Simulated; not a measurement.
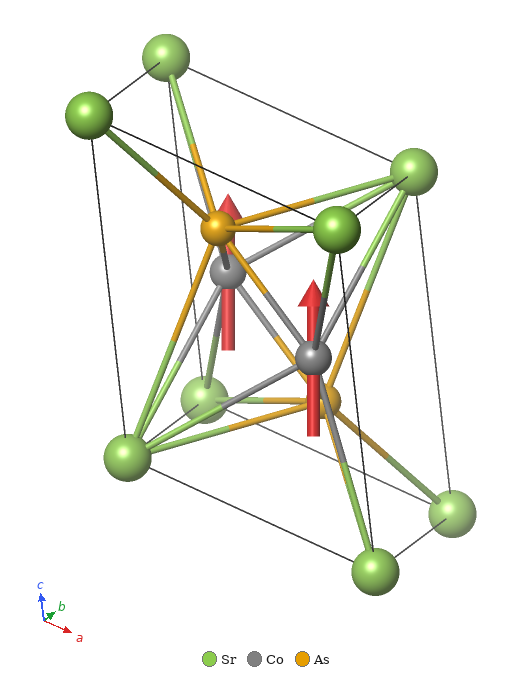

The image is a ball-and-stick drawing of a crystal, viewed slightly off an axis. The lines enclose the cell (the run's own, in a reduced setting); boundary atoms appear with their images. Arrows are the site magnetic moments above 0.25 μB (those induced on non-metal atoms are left out); longer means larger, and red and blue are up and down (without spin-orbit coupling the axis itself is arbitrary).

This is the state reached for SrCo2As2. Computational set-up: DFT PBEsol, scalar-relativistic, plane waves, PAW, 420 eV cutoff, k-points about 0.19 Å⁻¹ apart, Gaussian smearing of 0.1 eV, collinear spins.

Read the magnetic state from the picture.

Ferromagnetic (within this cell). Site moments: 2 Co +0.6 μB. The net spin moment of the whole cell is 1.3 μB.

The structure was taken from a structure listed in the Materials Project. It was relaxed at fixed volume with DFT PBEsol, scalar-relativistic, plane waves, PAW.

At this level of theory the run's own cell isn't at rest (compressed, at 11 GPa), so its distances can differ from those at equilibrium, the more so the softer the solid, and its magnetic state may change on relaxation.

Time and hardware: the PBEsol fixed-volume relaxation behind this (5 atoms in its input) took 89 s on 2 threads of Intel Xeon 6975P-C (Granite Rapids), with a peak memory of 1 GiB. Command: `dft run input.yaml --threads 2 --pin off --max-ram 5120MiB --backend cpu --events-out ev --progress --plain --runs-dir out`. The host was shared with other jobs. The program was a development build.
